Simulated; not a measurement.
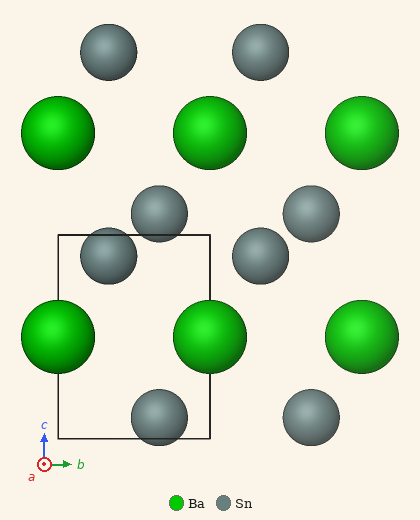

The picture looks along a close-packed row of the hexagonal mesh; c points upwards. Every atom sits on one of the three columns of the mesh; call them A, B, C in the order in which they first turn up. The sequence starts with the first layer at or above the cell's origin.

BaSn₂ (space group P-3m1, No. 164). Coordinates: coordinates from a relaxation at fixed volume with DFT PBEsol, scalar-relativistic, plane waves, PAW.

> Give the sequence of layers in one repeat, with element and column.

Sn(A) – Ba(B) – Sn(C) (three layers in 5.47 Å).

Time and hardware: the PBEsol fixed-volume relaxation behind this (3 atoms in its input) took 7.5 s of wall time on 4 threads (processor not recorded). The program was a development build.
